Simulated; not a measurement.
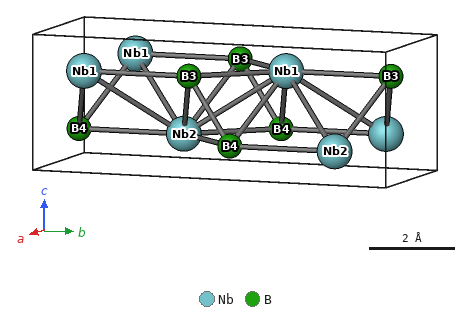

Fig. 1: The input geometry (ball-and-stick view of the cell 2 times as large as that of the calculation, set on its symmetry axes, seen slightly off an axis; atoms are numbered from 1 in the order of the input).

**Geometry relaxation of NbB (part 1 of 2)**

NbB (4 atoms in the cell), computed with DFT, r2SCAN, plane waves, PAW, no spin polarisation.

The structure derives from an entry of the Crystallography Open Database. Figures and captions count atoms from 1; the log counts them from 0 in places.

The program's output
```
The last accepted step is kept in [file] (removed where the run ends without a failure and the disk answers)
band count auto-derived: 22 (N_el = 32.0; filled up to band 16; 20 by the electrons, moments and atoms)
Engine: dft, x86_64-unknown-linux-gnu
Pseudopotentials: kind: paw
Pseudopotential: Nb, paw, valence charge 13, recommended cutoff 500 eV (meta_gga), Nb.paw
Pseudopotential: B, paw, valence charge 3, recommended cutoff 500 eV (meta_gga), B.paw
Functional definition: r2SCAN
  parameter k0 = 0.174
  parameter k1 = 0.065
  parameter a1 = 4.9479
  exchange = r2scan_x(k0 = k0, k1 = k1, a1 = a1)
  correlation = r2scan_c
Crystal: 4 atoms, lattice volume = 48.408 Å³
Basis set: ecut = 500 eV, 1249 PW (Γ), exchange–correlation on 144×144×96 points (64 copies of the dense FFT grid, shifted against one another)
Bands: 22, of which v1, the nominal top of the filled ones, is band 16 counted from 1 (15 counted from 0)
Symmetry: 8 space group operations
Space group: Cmcm (ITA 63), of the structure as read, at distance tolerance 3.6e-5 Å
k-points: 64 of 343
Non-local potential: Nb, projectors of the file, l = 0: 3, l = 1: 2, l = 2: 2, l = 3: 1
Non-local potential: B, projectors of the file, l = 0: 2, l = 1: 2, l = 2: 1
PAW form: soft (Blöchl's): semilocal exchange-correlation on the pseudo side does not see the compensation charge
PAW frozen core: Nb, regenerated for the run's functional (the file was generated under x = pbe(κ = 0.804, μ = 0.2195149727645171), c = pbe(β = 0.06672455060314922))
PAW frozen core: B, regenerated for the run's functional (the file was generated under x = pbe(κ = 0.804, μ = 0.2195149727645171), c = pbe(β = 0.06672455060314922))
PAW one-centre angular grid: Nb, 590 points (default); XC on 160 Gauss nodes
PAW one-centre angular grid: B, 302 points (default); XC on 160 Gauss nodes
Initial density: superposition of atomic densities (neutral atoms: chi_scale 0, normalization atom), corrected by the library's trained network
Initial wavefunctions: pseudopotential atomic-orbital guess
Functional: x = r2scan, c = r2scan; τ floored in thin density (d = 2e-4 eV/Å³)
SCF iter   1: F=—  HF=-9443.768456 eV  |F-HF|=—  |Δ(HF+E_count)|=         —  Δρ=8.05e-3  dr2=1.99e-2  dr2_τ=2.09e-1  ethr=1.77e-3  ⟨swp⟩=5.3  Hψ=6018  notcnv=0
preconditioner: auto → Kerker (q_TF=auto, 2.546 Å⁻¹)  [metal: Δε(μ)=0.042 eV  Ē_g=7.360 eV  σ=0.300 eV  W_gap=0.03  n_scr=12 (ndim 8)  ℏωp=21.3 eV  f_vac=0.000  D(μ)=1.09/eV (n_scr^D=8)]
SCF iter   2: F=—  HF=-9443.799866 eV  |F-HF|=—  |Δ(HF+E_count)|=   3.14e-2  Δρ=4.87e-3  dr2=6.78e-3  dr2_τ=3.99e-4  ethr=6.21e-5  ⟨swp⟩=2.3  Hψ=2620  notcnv=0
SCF iter   3: F=—  HF=-9443.799220 eV  |F-HF|=—  |Δ(HF+E_count)|=   6.46e-4  Δρ=5.91e-4  dr2=1.41e-4  dr2_τ=6.51e-5  ethr=2.12e-5  ⟨swp⟩=2.8  Hψ=2547  notcnv=0
SCF iter   4: F=—  HF=-9443.799250 eV  |F-HF|=—  |Δ(HF+E_count)|=   2.96e-5  Δρ=2.04e-4  dr2=1.26e-5  dr2_τ=1.36e-6  ethr=4.39e-7  ⟨swp⟩=2.2  Hψ=2161  notcnv=0
SCF iter   5: F=—  HF=-9443.799258 eV  |F-HF|=—  |Δ(HF+E_count)|=   8.07e-6  Δρ=3.91e-5  dr2=5.96e-7  dr2_τ=5.94e-8  ethr=3.92e-8  ⟨swp⟩=2.6  Hψ=2473  notcnv=0
SCF iter   6: F=-9443.799258 eV  HF=-9443.799258 eV  |F-HF|=5.50e-9  |Δ(HF+E_count)|=   2.71e-7  Δρ=8.16e-6  dr2=2.23e-8  dr2_τ=1.68e-9  ethr=3.13e-10  ⟨swp⟩=5.2  Hψ=5982  notcnv=0
SCF 1 converged in 6 iterations: F = -9443.799258 eV  dr2 = 2.23e-8
  greatest PAW one-centre occupation: 1.000 electrons in one spin orbital (limit 2), on the Nb atom at site 1 (counted from 0), in its partial waves of l = 0
relax step   1: F+E_penalty+E_count = -9443.79925795 eV  Δ(F+E_penalty+E_count) = +0.000e0 eV  max|allowed force component| = 1.563e-1 eV/Å  Δτ_max = 0.0000 Å  P = -13.477 GPa  Ω = 48.408 Å³  fix = [volume]  reactions: volume -13.477 GPa  (6 SCF iters, dr2 threshold 1.00e-7 eV, accepted)
Initial density: handed on by an earlier stage of this run
Initial wavefunctions: those handed on with the density
iter 1 solved again at ethr=1.88e-5 eV; its pass at ethr=3.10e-3 eV (dr2=6.01e-3 eV) is discarded
SCF iter   1: F=—  HF=-9443.757784 eV  |F-HF|=—  |Δ(HF+E_count)|=         —  Δρ=2.63e-3  dr2=6.07e-3  dr2_τ=7.04e-2  ethr=1.88e-5  ⟨swp⟩=1.1  Hψ=7340  notcnv=0
preconditioner: auto → Kerker (q_TF=auto, 2.546 Å⁻¹)  [metal: Δε(μ)=0.015 eV  Ē_g=7.356 eV  σ=0.300 eV  W_gap=0.01  n_scr=12 (ndim 8)  ℏωp=21.3 eV  f_vac=0.000  D(μ)=1.12/eV (n_scr^D=8)]
SCF iter   2: F=—  HF=-9443.796323 eV  |F-HF|=—  |Δ(HF+E_count)|=   3.85e-2  Δρ=1.69e-3  dr2=1.74e-3  dr2_τ=4.03e-5  ethr=1.88e-5  ⟨swp⟩=2.0  Hψ=2457  notcnv=0
SCF iter   3: F=—  HF=-9443.796246 eV  |F-HF|=—  |Δ(HF+E_count)|=   7.69e-5  Δρ=4.18e-4  dr2=1.44e-4  dr2_τ=1.25e-5  ethr=5.43e-6  ⟨swp⟩=2.1  Hψ=1886  notcnv=0
SCF iter   4: F=—  HF=-9443.796224 eV  |F-HF|=—  |Δ(HF+E_count)|=   2.12e-5  Δρ=2.00e-4  dr2=2.89e-5  dr2_τ=1.30e-6  ethr=4.51e-7  ⟨swp⟩=2.5  Hψ=2273  notcnv=0
SCF iter   5: F=—  HF=-9443.796220 eV  |F-HF|=—  |Δ(HF+E_count)|=   3.88e-6  Δρ=9.42e-5  dr2=4.06e-6  dr2_τ=2.83e-7  ethr=9.02e-8  ⟨swp⟩=2.2  Hψ=1813  notcnv=0
SCF iter   6: F=-9443.796221 eV  HF=-9443.796221 eV  |F-HF|=1.46e-8  |Δ(HF+E_count)|=   5.84e-7  Δρ=2.87e-5  dr2=3.68e-7  dr2_τ=2.18e-8  ethr=1.25e-9  ⟨swp⟩=3.1  Hψ=5678  notcnv=0
SCF 2 converged in 6 iterations: F = -9443.796221 eV  dr2 = 3.68e-7
relax step   2: F+E_penalty+E_count = -9443.79622106 eV  Δ(F+E_penalty+E_count) = +3.037e-3 eV  max|allowed force component| = 2.839e-1 eV/Å  Δτ_max = 0.0204 Å  P = -12.968 GPa  Ω = 48.408 Å³  energy of the carried Pulay correction = -4.234e-18 eV  fix = [volume]  (6 SCF iters, dr2 threshold 4.00e-7 eV, rejected (line search))
iter 1 solved again at ethr=7.06e-6 eV; its pass at ethr=3.10e-3 eV (dr2=2.26e-3 eV) is discarded
SCF iter   1: F=—  HF=-9443.784570 eV  |F-HF|=—  |Δ(HF+E_count)|=         —  Δρ=1.64e-3  dr2=2.13e-3  dr2_τ=2.88e-2  ethr=7.06e-6  ⟨swp⟩=2.2  Hψ=7275  notcnv=0
preconditioner: auto → Kerker (q_TF=auto, 2.546 Å⁻¹)  [metal: Δε(μ)=0.026 eV  Ē_g=7.330 eV  σ=0.300 eV  W_gap=0.02  n_scr=12 (ndim 8)  ℏωp=21.3 eV  f_vac=0.000  D(μ)=1.11/eV (n_scr^D=8)]
SCF iter   2: F=—  HF=-9443.800817 eV  |F-HF|=—  |Δ(HF+E_count)|=   1.62e-2  Δρ=1.09e-3  dr2=6.55e-4  dr2_τ=1.69e-5  ethr=6.67e-6  ⟨swp⟩=2.0  Hψ=2471  notcnv=0
SCF iter   3: F=—  HF=-9443.800815 eV  |F-HF|=—  |Δ(HF+E_count)|=   2.34e-6  Δρ=2.65e-4  dr2=5.28e-5  dr2_τ=5.83e-6  ethr=2.05e-6  ⟨swp⟩=2.1  Hψ=1895  notcnv=0
SCF iter   4: F=—  HF=-9443.800808 eV  |F-HF|=—  |Δ(HF+E_count)|=   6.88e-6  Δρ=1.38e-4  dr2=1.28e-5  dr2_τ=6.45e-7  ethr=1.65e-7  ⟨swp⟩=2.4  Hψ=2261  notcnv=0
SCF iter   5: F=—  HF=-9443.800807 eV  |F-HF|=—  |Δ(HF+E_count)|=   6.86e-7  Δρ=6.85e-5  dr2=2.07e-6  dr2_τ=1.31e-7  ethr=4.01e-8  ⟨swp⟩=2.5  Hψ=1847  notcnv=0
SCF iter   6: F=—  HF=-9443.800807 eV  |F-HF|=—  |Δ(HF+E_count)|=   3.88e-7  Δρ=2.13e-5  dr2=1.99e-7  dr2_τ=1.14e-8  ethr=6.47e-9  ⟨swp⟩=2.5  Hψ=1939  notcnv=0
SCF iter   7: F=—  HF=-9443.800807 eV  |F-HF|=—  |Δ(HF+E_count)|=   4.21e-8  Δρ=3.59e-6  dr2=4.82e-9  dr2_τ=4.31e-10  ethr=6.22e-10  ⟨swp⟩=2.0  Hψ=1939  notcnv=0
SCF iter   8: F=—  HF=-9443.800807 eV  |F-HF|=—  |Δ(HF+E_count)|=   1.96e-9  Δρ=1.51e-6  dr2=9.47e-10  dr2_τ=5.08e-11  ethr=1.51e-11  ⟨swp⟩=2.6  Hψ=2449  notcnv=0
SCF iter   9: F=-9443.800807 eV  HF=-9443.800807 eV  |F-HF|=1.82e-12  |Δ(HF+E_count)|=  2.27e-10  Δρ=6.73e-8  dr2=1.05e-12  dr2_τ=2.86e-13  ethr=1.00e-12  ⟨swp⟩=2.8  Hψ=5526  notcnv=0
SCF 3 converged in 9 iterations: F = -9443.800807 eV  dr2 = 1.05e-12
relax step   3: F+E_penalty+E_count = -9443.80080671 eV  Δ(F+E_penalty+E_count) = -1.549e-3 eV  max|allowed force component| = 4.955e-2 eV/Å  Δτ_max = 0.0074 Å  P = -13.300 GPa  Ω = 48.408 Å³  energy of the carried Pulay correction = -4.234e-18 eV  fix = [volume]  reactions: volume -13.300 GPa  (9 SCF iters, accepted)
Basis set: ecut = 500 eV, 1257 PW (Γ), exchange–correlation on 144×144×96 points (64 copies of the dense FFT grid, shifted against one another)
iter 1 solved again at ethr=3.03e-7 eV; its pass at ethr=3.10e-3 eV (dr2=9.71e-5 eV) is discarded
SCF iter   1: F=—  HF=-9443.801010 eV  |F-HF|=—  |Δ(HF+E_count)|=         —  Δρ=3.70e-4  dr2=9.95e-5  dr2_τ=8.84e-5  ethr=3.03e-7  ⟨swp⟩=2.0  Hψ=7288  notcnv=0
preconditioner: auto → Kerker (q_TF=auto, 2.546 Å⁻¹)  [metal: Δε(μ)=0.027 eV  Ē_g=7.338 eV  σ=0.300 eV  W_gap=0.02  n_scr=12 (ndim 8)  ℏωp=21.3 eV  f_vac=0.000  D(μ)=1.11/eV (n_scr^D=8)]
SCF iter   2: F=—  HF=-9443.801035 eV  |F-HF|=—  |Δ(HF+E_count)|=   2.52e-5  Δρ=2.22e-4  dr2=3.58e-5  dr2_τ=4.27e-7  ethr=3.03e-7  ⟨swp⟩=2.4  Hψ=1902  notcnv=0
SCF iter   3: F=—  HF=-9443.801027 eV  |F-HF|=—  |Δ(HF+E_count)|=   8.03e-6  Δρ=3.51e-5  dr2=8.29e-7  dr2_τ=1.86e-7  ethr=1.12e-7  ⟨swp⟩=2.0  Hψ=1875  notcnv=0
SCF iter   4: F=-9443.801027 eV  HF=-9443.801027 eV  |F-HF|=8.87e-9  |Δ(HF+E_count)|=   9.06e-8  Δρ=9.99e-6  dr2=4.02e-8  dr2_τ=2.26e-9  ethr=4.80e-10  ⟨swp⟩=5.1  Hψ=5516  notcnv=0
SCF 4 converged in 4 iterations: F = -9443.801027 eV  dr2 = 4.02e-8
relax step   4: F+E_penalty+E_count = -9443.80102734 eV  Δ(F+E_penalty+E_count) = -2.206e-4 eV  max|allowed force component| = 1.579e-2 eV/Å  Δτ_max = 0.0034 Å  P = -13.271 GPa  Ω = 48.408 Å³  fix = [volume]  reactions: volume -13.271 GPa  (4 SCF iters, dr2 threshold 1.53e-7 eV, accepted)
Basis set: ecut = 500 eV, 1253 PW (Γ), exchange–correlation on 144×144×96 points (64 copies of the dense FFT grid, shifted against one another)
iter 1 solved again at ethr=1.31e-7 eV; its pass at ethr=3.10e-3 eV (dr2=4.21e-5 eV) is discarded
SCF iter   1: F=—  HF=-9443.801066 eV  |F-HF|=—  |Δ(HF+E_count)|=         —  Δρ=2.30e-4  dr2=4.23e-5  dr2_τ=4.17e-5  ethr=1.31e-7  ⟨swp⟩=2.2  Hψ=7304  notcnv=0
preconditioner: auto → Kerker (q_TF=auto, 2.546 Å⁻¹)  [metal: Δε(μ)=0.027 eV  Ē_g=7.339 eV  σ=0.300 eV  W_gap=0.02  n_scr=12 (ndim 8)  ℏωp=21.3 eV  f_vac=0.000  D(μ)=1.11/eV (n_scr^D=8)]
SCF iter   2: F=—  HF=-9443.801089 eV  |F-HF|=—  |Δ(HF+E_count)|=   2.33e-5  Δρ=1.37e-4  dr2=1.44e-5  dr2_τ=1.88e-7  ethr=1.31e-7  ⟨swp⟩=2.8  Hψ=2336  notcnv=0
SCF iter   3: F=—  HF=-9443.801085 eV  |F-HF|=—  |Δ(HF+E_count)|=   3.51e-6  Δρ=2.64e-5  dr2=4.85e-7  dr2_τ=8.35e-8  ethr=4.50e-8  ⟨swp⟩=2.0  Hψ=1843  notcnv=0
SCF iter   4: F=-9443.801085 eV  HF=-9443.801085 eV  |F-HF|=5.80e-9  |Δ(HF+E_count)|=   5.66e-8  Δρ=8.51e-6  dr2=2.95e-8  dr2_τ=2.56e-9  ethr=1.84e-10  ⟨swp⟩=4.5  Hψ=4826  notcnv=0
SCF 5 converged in 4 iterations: F = -9443.801085 eV  dr2 = 2.95e-8
relax step   5: F+E_penalty+E_count = -9443.80108534 eV  Δ(F+E_penalty+E_count) = -5.799e-5 eV  max|allowed force component| = 3.586e-4 eV/Å  Δτ_max = 0.0020 Å  P = -13.249 GPa  Ω = 48.408 Å³  energy of the carried Pulay correction = -4.234e-18 eV  fix = [volume]  reactions: volume -13.249 GPa  (4 SCF iters, dr2 threshold 5.90e-8 eV, accepted)
Initial wavefunctions: pseudopotential atomic-orbital guess (no wavefunctions were taken with the density)
iter 1 solved again at ethr=4.57e-8 eV; its pass at ethr=3.10e-3 eV (dr2=1.46e-5 eV) is discarded
SCF iter   1: F=—  HF=-9443.801088 eV  |F-HF|=—  |Δ(HF+E_count)|=         —  Δρ=1.40e-5  dr2=3.42e-8  dr2_τ=4.92e-8  ethr=4.57e-8  ⟨swp⟩=3.8  Hψ=10282  notcnv=0
SCF iter   2: F=—  HF=-9443.801087 eV  |F-HF|=—  |Δ(HF+E_count)|=   3.80e-8  Δρ=8.20e-6  dr2=1.61e-8  dr2_τ=3.37e-9  ethr=1.07e-10  ⟨swp⟩=2.0  Hψ=1867  notcnv=0
SCF iter   3: F=—  HF=-9443.801087 eV  |F-HF|=—  |Δ(HF+E_count)|=   2.21e-8  Δρ=1.10e-6  dr2=2.91e-10  dr2_τ=1.77e-10  ethr=5.04e-11  ⟨swp⟩=2.7  Hψ=2466  notcnv=0
SCF iter   4: F=-9443.801087 eV  HF=-9443.801087 eV  |F-HF|=4.18e-11  |Δ(HF+E_count)|=  7.53e-10  Δρ=3.34e-7  dr2=1.66e-11  dr2_τ=1.23e-11  ethr=1.00e-12  ⟨swp⟩=4.7  Hψ=4905  notcnv=0
SCF 6 converged in 4 iterations: F = -9443.801087 eV  dr2 = 1.66e-11
relax step   6: F+E_penalty+E_count = -9443.80108749 eV  Δ(F+E_penalty+E_count) = -2.148e-6 eV  max|allowed force component| = 3.419e-4 eV/Å  Δτ_max = 0.0000 Å  P = -13.248 GPa  Ω = 48.408 Å³  fix = [volume]  reactions: volume -13.248 GPa  stress off target by 5.81e-3 GPa on what of the cell is left free  SCF on the basis re-selected at this cell (its energy is not comparable with the rows above)  (4 SCF iters)
```

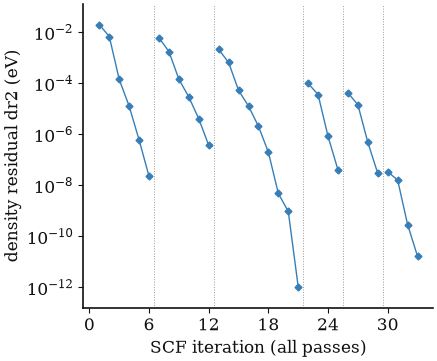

Fig. 2: Convergence of the self-consistent field: density residual dr2 against the SCF iteration. The dotted lines part the SCF passes of the relaxation: geometry steps, rejected trials and re-solves on a re-selected basis. The 6 passes take 4 to 9 iterations each, 33 in all.

Cost: the run behind this (4 atoms in its input) took 25 s on one thread of Intel Xeon 6975P-C (Granite Rapids). Command: `dft run input.yaml --threads 1 --pin off --max-ram 2560MiB --backend cpu --events-out ev --progress --plain --runs-dir out`. The host was shared with other jobs. The program was a development build.
